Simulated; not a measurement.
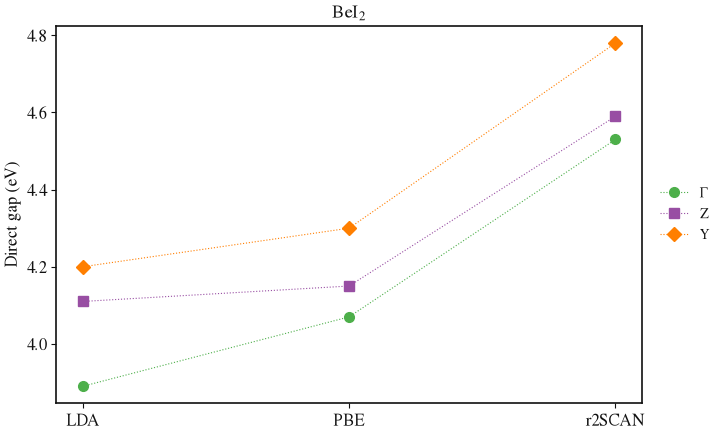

Direct gap at each named k point, by several methods on one cell of BeI₂, space group Ibam, 6 atoms in the primitive cell, relaxed with r2SCAN+rVV10; a = 7.08 Å, b = 7.08 Å, c = 7.08 Å, α = 129.91°, β = 73.64°, γ = 129.79°. All runs are without spin-orbit coupling and carry no moments. In reduced coordinates of the cell that was run, Z is (0.5, −0.5, 0.5) and Y is (0.32, 0.32, −0.32). The smallest gap is indirect or lies off these points.

```
method  program  Γ (eV)  Z (eV)  Y (eV)
   LDA  unnamed    3.89    4.11    4.20
   PBE  unnamed    4.07    4.15    4.30
r2SCAN  unnamed    4.53    4.59    4.78
```

> Estimate the HSE06 values. It was run as: HSE06, built-in PAW set, 4×4×4 k mesh, 420 eV cutoff, fixed occupations.

Exact exchange opens the gap over the semilocal values shown, the highest of which is 4.53 eV (r2SCAN) at Γ. HSE06 gives 4.99 eV at Γ, 5.18 eV at Z and 5.31 eV at Y, which is +0.92 eV from PBE at Γ.

> Does HSE06 open these direct gaps by one amount over PBE?

The shifts are +0.92 eV at Γ, +1.03 eV at Z and +1.01 eV at Y, and at points that aren't plotted +1.11 eV (R), +1.06 eV (T), +1.05 eV (S), +1.07 eV (W) and +1.04 eV (X): over the named points that both runs hold, a spread of 0.19 eV on a mean of 1.04 eV, so one shift describes them only roughly.

> How do the methods rank at Γ?

From low to high: LDA 3.89, PBE 4.07, r2SCAN 4.53, HSE06 4.99 eV.

Settings. LDA: built-in PAW set, 6×6×6 k mesh, 420 eV cutoff, fixed occupations. PBE: built-in PAW set, 6×6×6 k mesh, 420 eV cutoff, Fermi-Dirac smearing of 0.02 eV. r2SCAN: built-in PAW set, 6×6×6 k mesh, 500 eV cutoff, fixed occupations.

These are four of the 6 methods that were run on this cell. Spin-orbit coupling is left out, which matters for I. LDA, r2SCAN and HSE06: the PAW data sets were made with another functional. LDA, GGA and most meta-GGA functionals understate gaps. Over all k points computed the smallest gap is 3.74 eV in LDA, 3.81 eV in PBE, 4.25 eV in r2SCAN and 4.78 eV in HSE06. In reduced coordinates of the cell that was run, R is (0.5, −0.5, 0), T is (0.5, 0, −0.5), S is (0.5, 0, 0), W is (0.75, −0.25, −0.25) and X is (0.32, −0.32, −0.32).

Wall times with 6 atoms in the input: LDA single point, 13 s on 2 threads; PBE band structure, 18 s on 2 threads; r2SCAN single point, 27 s on 2 threads; HSE06 single point, 1.7 min on one NVIDIA H100 GPU, with 2 threads. They ran on 2 threads of AMD EPYC 7R13 (Zen 3), plus one NVIDIA H100 GPU for one of the runs. This isn't a like-for-like benchmark. The hosts were shared, and the program was a development build.
